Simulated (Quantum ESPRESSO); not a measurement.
Electronic-structure run of HgTe (part 2 of 3)

HgTe (F-43m, 2 atoms in the cell); Kohn-Sham DFT of a periodic cell, PBE with D3, spin-orbit coupling, PseudoDojo 0.4 FR PBE standard, no spin polarisation (Quantum ESPRESSO 7.5); cutoff 1088.45 eV, 7×7×7 k-mesh, fixed occupations. The structure derives from an entry of the Crystallography Open Database.

Geometry of the input (Å; fractional positions):
```
0.0000  3.2145  3.2145
3.2145  0.0000  3.2145
3.2145  3.2145  0.0000
Hg 0.0000  0.0000  0.0000
Te 0.7500  0.7500  0.7500
```

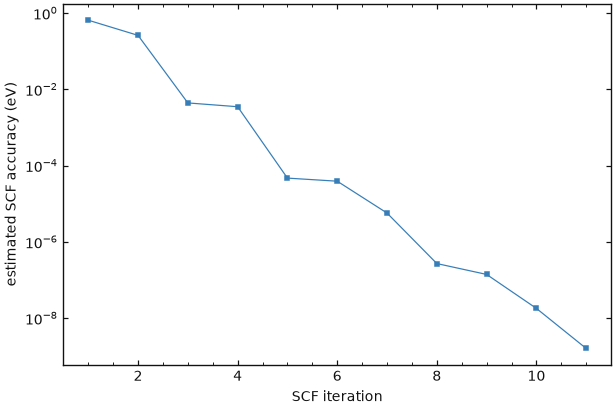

*Convergence of the self-consistent field: estimated SCF accuracy against the iteration.*

The field takes 11 iterations in all.

```
     End of self-consistent calculation

          k = 0.0505 0.0505 0.0505 (  5423 PWs)   bands (ev):

  -105.6758-105.6758 -67.6648 -67.6648 -49.3949 -49.3949 -49.3949 -49.3949
   -28.5278 -28.5278 -28.5278 -28.5277 -27.0669 -27.0669 -27.0614 -27.0614
   -27.0614 -27.0613  -2.9273  -2.9273   0.9028   0.9228   0.9228   0.9265
     2.2718   2.2718   2.7629   2.7738   2.7738   2.8065   7.9130   7.9130
     8.7456   8.7456   9.3198   9.3680   9.6307   9.6307  12.5732  12.5732
    13.6412  13.6412  13.8006  13.8040  16.0686  16.0686  18.2910  18.3449
    18.3449  18.4236  18.8783  18.8783

          k = 0.1515 0.1515-0.0505 (  5421 PWs)   bands (ev):

  -105.6758-105.6758 -67.6649 -67.6649 -49.3949 -49.3949 -49.3949 -49.3949
   -28.5278 -28.5278 -28.5278 -28.5276 -27.0668 -27.0668 -27.0615 -27.0615
   -27.0614 -27.0612  -2.7972  -2.7971   0.9019   0.9506   0.9626   0.9891
     2.3113   2.3173   2.7450   2.7672   2.7681   2.8617   6.6997   6.7014
     8.3349   8.3445   8.9646   9.0514  10.1815  10.2458  12.8234  13.1344
    13.5485  13.7406  14.2124  14.3081  17.1552  17.2667  17.3892  17.4659
    17.8899  17.9211  19.2022  19.2393

          k = 0.2525 0.2525-0.1515 (  5404 PWs)   bands (ev):

  -105.6758-105.6758 -67.6649 -67.6649 -49.3950 -49.3950 -49.3949 -49.3949
   -28.5279 -28.5279 -28.5278 -28.5276 -27.0666 -27.0666 -27.0616 -27.0616
   -27.0613 -27.0611  -2.5529  -2.5522   0.9152   0.9656   1.1002   1.1581
     2.4090   2.4263   2.7520   2.7789   2.8283   2.9321   5.0591   5.0897
     7.8428   7.8582   8.5103   8.5982  10.2484  10.3145  13.6464  13.7263
    14.3038  14.3323  14.7182  14.7685  17.0786  17.1989  17.5258  17.5926
    18.5102  18.6046  20.6898  20.8438

          k =-0.3536-0.3536 0.4546 (  5427 PWs)   bands (ev):

  -105.6758-105.6758 -67.6649 -67.6649 -49.3951 -49.3951 -49.3949 -49.3949
   -28.5279 -28.5279 -28.5277 -28.5277 -27.0665 -27.0664 -27.0617 -27.0617
   -27.0611 -27.0611  -2.3757  -2.3741   0.9403   0.9553   1.2623   1.3531
     2.4733   2.4952   2.9019   2.9280   3.0474   3.0817   3.7471   3.8151
     7.6284   7.6388   8.2040   8.2379  10.1660  10.2208  13.8068  13.8874
    14.3477  14.3693  15.9576  16.0958  17.0639  17.1580  18.6700  18.6966
    19.2253  19.4354  20.2764  20.4588

          k =-0.2525-0.2525 0.3536 (  5429 PWs)   bands (ev):

  -105.6758-105.6758 -67.6649 -67.6649 -49.3950 -49.3950 -49.3949 -49.3949
   -28.5279 -28.5279 -28.5277 -28.5276 -27.0666 -27.0665 -27.0617 -27.0617
   -27.0612 -27.0611  -2.4149  -2.4136   0.9303   0.9627   1.2198   1.3016
     2.4657   2.4801   2.8681   2.8748   2.9472   2.9668   4.1165   4.1600
     7.7268   7.7396   8.1955   8.2476  10.2008  10.2604  13.7438  13.7888
    14.4313  14.4423  15.6015  15.7194  16.9520  17.0652  18.4239  18.4435
    19.1071  19.1504  20.7762  20.8586

          k =-0.1515-0.1515 0.2525 (  5415 PWs)   bands (ev):

  -105.6758-105.6758 -67.6649 -67.6649 -49.3950 -49.3950 -49.3949 -49.3949
   -28.5278 -28.5278 -28.5278 -28.5276 -27.0667 -27.0666 -27.0616 -27.0615
   -27.0613 -27.0611  -2.6364  -2.6360   0.9086   0.9652   1.0429   1.0893
     2.3743   2.3817   2.7292   2.7744   2.8008   2.9094   5.6031   5.6137
     8.0832   8.0981   8.5078   8.6102  10.3146  10.3907  13.2153  13.4575
    14.0980  14.3779  14.5223  14.6094  16.9457  17.0276  17.6147  17.6643
    18.2344  18.3066  20.0771  20.1052

          k =-0.0505-0.0505 0.1515 (  5415 PWs)   bands (ev):

  -105.6758-105.6758 -67.6648 -67.6648 -49.3949 -49.3949 -49.3949 -49.3949
   -28.5278 -28.5278 -28.5277 -28.5277 -27.0668 -27.0668 -27.0615 -27.0614
   -27.0614 -27.0613  -2.8596  -2.8596   0.9038   0.9329   0.9444   0.9573
     2.2915   2.2931   2.7500   2.7578   2.7876   2.8327   7.2345   7.2407
     8.5369   8.5456   8.9690   9.0315  10.1424  10.1815  12.5581  12.7176
    13.5765  13.7469  14.1206  14.1451  16.7589  16.8185  17.3281  17.3496
    18.4932  18.5556  19.0701  19.0924

          k = 0.2525 0.0505 0.0505 (  5414 PWs)   bands (ev):

  -105.6758-105.6758 -67.6649 -67.6649 -49.3949 -49.3949 -49.3949 -49.3949
   -28.5278 -28.5278 -28.5277 -28.5277 -27.0668 -27.0667 -27.0615 -27.0615
   -27.0614 -27.0612  -2.7344  -2.7343   0.9179   0.9534   0.9810   1.0154
     2.3291   2.3325   2.7290   2.7577   2.8134   2.8655   6.4635   6.4677
     8.1029   8.1226   8.3995   8.4752  10.7558  10.8555  12.2690  12.4740
    14.1215  14.3023  14.6967  14.7501  16.4351  16.4744  17.9352  18.0039
    18.7768  18.8286  19.6588  19.6848

          k = 0.3536 0.1515-0.0505 (  5416 PWs)   bands (ev):

  -105.6758-105.6758 -67.6649 -67.6649 -49.3950 -49.3950 -49.3949 -49.3949
   -28.5279 -28.5278 -28.5278 -28.5276 -27.0667 -27.0666 -27.0616 -27.0615
   -27.0614 -27.0612  -2.5348  -2.5337   0.9362   1.0012   1.0387   1.1559
     2.4022   2.4164   2.7078   2.8099   2.8289   2.9380   5.3602   5.4032
     7.3777   7.4415   7.9708   8.0802  11.0737  11.2841  12.4799  12.7993
    14.4316  14.6080  15.0882  15.2977  16.8303  16.8834  18.7558  18.8212
    19.1207  19.1850  20.3157  20.4962

          k =-0.2525-0.4546 0.5556 (  5416 PWs)   bands (ev):

  -105.6758-105.6758 -67.6649 -67.6649 -49.3950 -49.3950 -49.3949 -49.3949
   -28.5280 -28.5279 -28.5277 -28.5276 -27.0666 -27.0664 -27.0616 -27.0616
   -27.0612 -27.0611  -2.3419  -2.3383   0.9613   1.0057   1.1658   1.3777
     2.4987   2.5157   2.8034   2.8788   3.0010   3.0368   4.1048   4.2284
     6.9087   6.9496   7.6747   7.7381  11.1080  11.2712  13.3447  13.4644
    14.4958  14.8674  15.3243  15.7492  17.5708  17.8966  18.8431  18.9803
    19.4117  19.7828  20.2589  20.5055

          k =-0.1515-0.3536 0.4546 (  5413 PWs)   bands (ev):

  -105.6758-105.6758 -67.6649 -67.6649 -49.3951 -49.3950 -49.3949 -49.3949
   -28.5279 -28.5279 -28.5277 -28.5276 -27.0666 -27.0663 -27.0617 -27.0616
   -27.0612 -27.0611  -2.3105  -2.3062   0.9800   0.9880   1.1958   1.4301
     2.5083   2.5397   2.8805   2.9092   3.0561   3.1233   3.7767   3.9686
     6.7393   6.7691   7.7502   7.8116  11.0932  11.2513  13.5282  13.6785
    14.5926  14.7841  15.7196  16.1041  17.2558  17.7151  18.5776  18.7696
    18.9913  19.2193  20.7369  21.0358

          k =-0.0505-0.2525 0.3536 (  5416 PWs)   bands (ev):

  -105.6758-105.6758 -67.6649 -67.6649 -49.3950 -49.3950 -49.3949 -49.3949
   -28.5279 -28.5279 -28.5278 -28.5276 -27.0666 -27.0665 -27.0616 -27.0615
   -27.0613 -27.0611  -2.4666  -2.4645   0.9478   0.9921   1.0830   1.2365
     2.4393   2.4775   2.7295   2.8066   2.8499   2.9687   4.8915   4.9939
     6.9852   7.0389   8.1493   8.2468  11.0405  11.2387  13.2591  13.6391
    14.1077  14.3298  14.8861  15.1201  17.1121  17.2382  18.5529  18.8171
    19.4615  19.5106  20.2428  20.2801

          k = 0.0505-0.1515 0.2525 (  5419 PWs)   bands (ev):

  -105.6758-105.6758 -67.6649 -67.6649 -49.3950 -49.3950 -49.3949 -49.3949
   -28.5278 -28.5278 -28.5278 -28.5276 -27.0667 -27.0667 -27.0615 -27.0615
   -27.0614 -27.0612  -2.6824  -2.6820   0.9135   0.9704   0.9952   1.0572
     2.3493   2.3621   2.7234   2.7795   2.7849   2.8963   6.0306   6.0493
     7.8787   7.9109   8.5548   8.6544  10.6177  10.7486  12.7176  13.0770
    13.9250  14.3149  14.4764  14.6607  16.8299  16.9008  17.8750  17.9895
    18.3847  18.4300  19.7473  19.7831

          k = 0.4546 0.0505 0.0505 (  5434 PWs)   bands (ev):

  -105.6758-105.6758 -67.6649 -67.6649 -49.3950 -49.3950 -49.3949 -49.3949
   -28.5279 -28.5279 -28.5277 -28.5276 -27.0666 -27.0665 -27.0615 -27.0615
   -27.0613 -27.0612  -2.4037  -2.4026   0.9689   1.0062   1.1279   1.2136
     2.4254   2.4344   2.7368   2.8135   2.9311   2.9709   4.9592   4.9802
     7.1609   7.1984   7.3497   7.4255  11.1515  11.2681  11.9894  12.1131
    15.4499  15.6032  16.0490  16.2032  16.8719  16.9223  19.3338  19.3619
    20.3932  20.4067  21.3690  21.5665

          k =-0.1515-0.5556 0.6566 (  5413 PWs)   bands (ev):

  -105.6758-105.6758 -67.6649 -67.6649 -49.3951 -49.3950 -49.3950 -49.3950
   -28.5280 -28.5278 -28.5278 -28.5276 -27.0665 -27.0663 -27.0615 -27.0615
   -27.0613 -27.0612  -2.2569  -2.2528   0.9889   1.0564   1.1685   1.4045
     2.4794   2.5391   2.7398   2.9073   3.0796   3.0856   4.1581   4.2574
     6.5963   6.6925   7.0230   7.1156  11.3416  11.5381  12.2671  12.4273
    15.2329  15.5634  16.6247  16.9853  17.6235  17.9194  19.7702  20.0082
    20.3793  20.4908  21.0109  21.2287

          k =-0.0505-0.4546 0.5556 (  5419 PWs)   bands (ev):

  -105.6758-105.6758 -67.6649 -67.6649 -49.3951 -49.3950 -49.3950 -49.3950
   -28.5280 -28.5279 -28.5277 -28.5276 -27.0665 -27.0662 -27.0616 -27.0614
   -27.0613 -27.0612  -2.2089  -2.2019   1.0050   1.0891   1.1441   1.5229
     2.5366   2.6052   2.8566   2.9490   3.1967   3.2902   3.5778   3.8702
     6.1109   6.1668   7.1784   7.2249  11.4888  11.6780  13.3615  13.5192
    15.0765  15.5010  16.0136  16.3803  16.8677  17.3806  18.8984  19.0157
    20.8737  20.9723  21.4734  21.7762

          k = 0.0505-0.3536 0.4546 (  5412 PWs)   bands (ev):

  -105.6758-105.6758 -67.6649 -67.6649 -49.3951 -49.3950 -49.3950 -49.3950
   -28.5280 -28.5279 -28.5277 -28.5276 -27.0666 -27.0663 -27.0616 -27.0615
   -27.0613 -27.0611  -2.2953  -2.2901   1.0000   1.0124   1.1472   1.4332
     2.5277   2.5606   2.8490   2.8983   2.9805   3.0688   4.0051   4.2486
     6.3097   6.3785   7.6554   7.7337  11.3964  11.6137  13.6389  13.8692
    14.3585  14.6104  15.7112  16.0891  17.1142  17.4315  18.1929  18.4403
    19.9882  20.0734  21.2468  21.5643

          k = 0.1515-0.2525 0.3536 (  5421 PWs)   bands (ev):

  -105.6758-105.6758 -67.6649 -67.6649 -49.3950 -49.3950 -49.3949 -49.3949
   -28.5279 -28.5279 -28.5278 -28.5276 -27.0666 -27.0665 -27.0616 -27.0616
   -27.0613 -27.0611  -2.4478  -2.4461   0.9344   0.9783   1.1419   1.2636
     2.4515   2.4768   2.7715   2.8349   2.8778   2.9668   4.5437   4.6115
     7.4047   7.4352   8.1322   8.2122  10.6404  10.7520  13.5355  13.6485
    14.4099  14.5577  14.9989  15.2120  17.3173  17.5032  17.9320  18.0815
    19.2659  19.3004  20.5711  20.7410

          k =-0.7576 0.0505 0.0505 (  5419 PWs)   bands (ev):

  -105.6758-105.6758 -67.6649 -67.6649 -49.3951 -49.3951 -49.3950 -49.3950
   -28.5280 -28.5279 -28.5277 -28.5276 -27.0665 -27.0664 -27.0615 -27.0614
   -27.0613 -27.0613  -2.1844  -2.1819   1.0055   1.0382   1.2967   1.4252
     2.4639   2.5122   2.8180   2.9107   3.2282   3.2623   3.8108   3.8498
     6.6249   6.6614   6.8375   6.8915  11.1000  11.1963  11.7015  11.7918
    16.8906  16.9066  17.5197  17.5765  17.9626  18.3247  19.6299  19.6340
    20.5866  20.8084  20.9368  20.9754

          k =-0.6566 0.1515-0.0505 (  5419 PWs)   bands (ev):

  -105.6758-105.6758 -67.6649 -67.6649 -49.3951 -49.3951 -49.3950 -49.3950
   -28.5280 -28.5279 -28.5278 -28.5276 -27.0665 -27.0663 -27.0615 -27.0614
   -27.0613 -27.0613  -2.1861  -2.1809   1.0037   1.0690   1.2170   1.4881
     2.4869   2.5893   2.7693   2.9425   3.2210   3.3093   3.7259   3.8296
     6.4214   6.4934   6.8281   6.8846  11.3368  11.5146  12.1830  12.3169
    16.0008  16.2781  16.7319  17.0968  17.8356  18.3600  19.6960  19.8670
    20.4756  20.6457  21.0102  21.1452

          k =-0.5556 0.2525-0.1515 (  5415 PWs)   bands (ev):

  -105.6758-105.6758 -67.6649 -67.6649 -49.3951 -49.3950 -49.3950 -49.3950
   -28.5280 -28.5279 -28.5277 -28.5276 -27.0665 -27.0663 -27.0616 -27.0615
   -27.0612 -27.0612  -2.2564  -2.2508   0.9880   1.0458   1.1658   1.4716
     2.5278   2.5617   2.8339   2.9203   3.1133   3.1850   3.7701   3.9735
     6.4294   6.4752   7.3456   7.3929  11.3932  11.5841  13.3198  13.4551
    14.6594  15.1277  15.8443  16.2764  17.2276  17.6973  19.3431  19.4582
    19.8720  20.0919  20.4919  20.7439

          k =-0.4546 0.3536-0.2525 (  5426 PWs)   bands (ev):

  -105.6758-105.6758 -67.6649 -67.6649 -49.3951 -49.3951 -49.3949 -49.3949
   -28.5279 -28.5279 -28.5277 -28.5277 -27.0665 -27.0664 -27.0617 -27.0616
   -27.0611 -27.0611  -2.3387  -2.3358   0.9600   0.9626   1.2450   1.4058
     2.4866   2.5155   2.9065   2.9167   3.1449   3.1789   3.5889   3.7261
     7.2715   7.2781   7.9534   7.9861  10.5926  10.6886  13.6411  13.7599
    14.4669  14.5484  16.0006  16.2283  17.2823  17.5463  18.5236  18.7905
    19.1248  19.4470  20.2063  20.4563

          k =-0.5556 0.0505 0.0505 (  5429 PWs)   bands (ev):

  -105.6758-105.6758 -67.6649 -67.6649 -49.3951 -49.3951 -49.3950 -49.3950
   -28.5280 -28.5279 -28.5277 -28.5276 -27.0665 -27.0664 -27.0615 -27.0615
   -27.0613 -27.0613  -2.2637  -2.2618   0.9922   1.0270   1.2260   1.3374
     2.4528   2.4821   2.7784   2.8711   3.0608   3.0694   4.3030   4.3389
     6.8142   6.8516   7.0123   7.0752  11.1149  11.2104  11.8409  11.9316
    16.1553  16.3035  16.8636  17.0490  17.5667  17.7524  19.5365  19.5574
    20.9372  21.0200  21.6456  21.6901

          k =-0.4546 0.1515-0.0505 (  5419 PWs)   bands (ev):

  -105.6758-105.6758 -67.6649 -67.6649 -49.3950 -49.3950 -49.3950 -49.3949
   -28.5280 -28.5278 -28.5278 -28.5276 -27.0666 -27.0664 -27.0615 -27.0615
   -27.0613 -27.0612  -2.3823  -2.3799   0.9639   1.0327   1.0996   1.2790
     2.4549   2.4721   2.7132   2.8557   2.9213   2.9940   4.7257   4.7981
     6.9305   7.0222   7.4239   7.5339  11.2978  11.5282  12.3597  12.5972
    14.6762  14.9713  15.8532  16.2192  17.2862  17.3436  19.5201  19.6393
    19.9925  20.0402  20.6569  20.9396

          k =-0.3536 0.0505 0.0505 (  5409 PWs)   bands (ev):

  -105.6758-105.6758 -67.6649 -67.6649 -49.3950 -49.3950 -49.3949 -49.3949
   -28.5279 -28.5279 -28.5277 -28.5276 -27.0667 -27.0666 -27.0615 -27.0615
   -27.0613 -27.0612  -2.5724  -2.5719   0.9416   0.9799   1.0416   1.1007
     2.3799   2.3815   2.7208   2.7726   2.8575   2.9090   5.6952   5.7011
     7.6125   7.6439   7.8280   7.9096  11.1056  11.2515  12.0636  12.2564
    14.8918  14.9244  15.3821  15.3870  16.3111  16.3162  19.0386  19.0901
    19.1905  19.2557  20.4949  20.5655

          k = 0.1515 0.1515 0.1515 (  5402 PWs)   bands (ev):

  -105.6758-105.6758 -67.6649 -67.6649 -49.3950 -49.3950 -49.3949 -49.3949
   -28.5278 -28.5278 -28.5278 -28.5276 -27.0667 -27.0667 -27.0615 -27.0615
   -27.0614 -27.0612  -2.7404  -2.7404   0.8994   0.9528   1.0099   1.0099
     2.3366   2.3366   2.7501   2.7501   2.7801   2.8806   6.2098   6.2098
     8.4033   8.4033   8.9061   9.0067  10.0171  10.0171  13.3034  13.3034
    13.9078  13.9078  14.2357  14.2430  17.0731  17.0731  17.6571  17.7116
    17.7116  17.8074  19.2045  19.2045

          k = 0.2525 0.2525 0.0505 (  5414 PWs)   bands (ev):

  -105.6758-105.6758 -67.6649 -67.6649 -49.3950 -49.3950 -49.3949 -49.3949
   -28.5279 -28.5278 -28.5278 -28.5276 -27.0667 -27.0666 -27.0616 -27.0615
   -27.0614 -27.0611  -2.5873  -2.5864   0.9245   0.9744   1.0400   1.1316
     2.3869   2.4163   2.7307   2.7637   2.8109   2.9306   5.4608   5.5155
     7.4424   7.4722   8.5560   8.6507  10.6792  10.8312  13.3178  13.7174
    13.9591  14.1496  14.4596  14.5275  17.0837  17.1567  17.9186  18.0853
    18.7493  18.7621  20.0667  20.1556

          k =-0.3536-0.3536 0.6566 (  5413 PWs)   bands (ev):
```

Run time: the PBE+D3 band structure with spin-orbit coupling behind this (2 atoms in its input) needed 9.6 min (wall time) on one thread of AMD EPYC 7B13 (Zen 3). The host was shared with other jobs.
